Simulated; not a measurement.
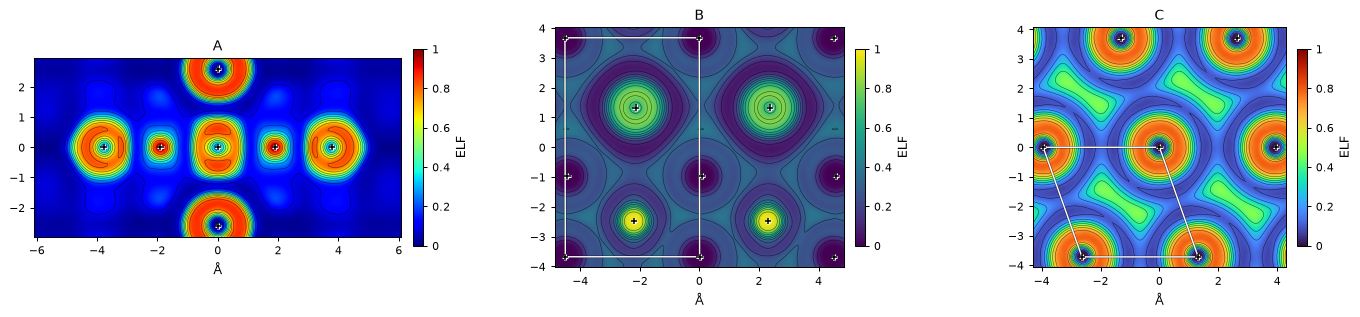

The electron localisation function of 3 systems, each on a plane through atoms (crosses mark nuclei in the plane).

The calculation used DFT, PAW plane waves, PBE+U.

System 1: YbIn5Co, the (010) plane of the conventional cell. Space group P1; a generated structure, not necessarily the stable one; not relaxed (largest force 1.4 eV/Å); computed pressure about 6 GPa in this cell; not the lowest SCF solution found, which lies 30 meV/atom lower; Hubbard U of 4.08 eV on Co d and 5.59 eV on Yb f only; the program warned that no starting moments were given; spin-polarised, but the moments vanished.

```cif
data_structure
_symmetry_space_group_name_H-M 'P 1'
_symmetry_Int_Tables_number 1
_cell_length_a 4.5082
_cell_length_b 4.5102
_cell_length_c 7.3502
_cell_angle_alpha 90.056
_cell_angle_beta 90.091
_cell_angle_gamma 90.000
_cell_volume 149.45
loop_
_atom_site_label
_atom_site_type_symbol
_atom_site_fract_x
_atom_site_fract_y
_atom_site_fract_z
_atom_site_occupancy
Yb1 Yb 0.01426 0.99744 0.00479 1
In1 In 0.47812 0.48360 0.99636 1
In2 In 0.99014 0.49558 0.69728 1
In3 In 0.50561 0.98639 0.69242 1
In4 In 0.99787 0.50655 0.31249 1
In5 In 0.48889 0.01327 0.32350 1
Co1 Co 0.99880 0.99621 0.48566 1
```

System 2: SrCu2O3, the (101̄) plane of the conventional cell. Space group Cmmm; computed pressure about 7 GPa in this cell; Hubbard U of 2.84 eV on Cu d only; the program warned that a starting moment wasn't kept; spin-polarised.

System 3: Eu, the (001) plane of the calculation cell. Space group Im-3m; Hubbard U of 3.82 eV on Eu f only; site moments Eu: +7.1 μB and −7.1 μB in one cell of 2 atoms (antiferromagnetic in this solution, which needn't be the ground state, with some nearest magnetic neighbours parallel and some opposed); spin-polarised.

```xyz
2
Lattice="-2.2789 2.2789 2.2789 2.2789 -2.2789 2.2789 4.5578 4.5578 -4.5578" Properties=species:S:1:pos:R:3 pbc="T T T"
Eu    0.0000    0.0000    0.0000
Eu    2.2789    2.2789   -2.2789
```

Question: Match each panel to its system.

Answer: Panel A is system 2, SrCu2O3: the plane holds O, Cu and Sr. Cu–O (1.89 Å): the ELF peaks at about 0.85 in the valence shell of O, 0.6 Å from its nucleus, and is about 0.25 at the midpoint; no shared electron pair shows on this line. Panel B is system 1, YbIn5Co: the plane holds Yb, In and Co. In–Co (2.51 Å): the ELF is about 0.30 at the midpoint: no localised pair shows between them. Panel C is system 3, Eu: the plane holds Eu. Eu–Eu (3.95 Å): the ELF is about 0.15 at the midpoint: no localised pair shows between them.

Time and hardware: 3 timed runs behind this (inputs of 2 to 7 atoms) took 38 to 85 s of wall time each, on one thread (processor not recorded). The program was a development build.
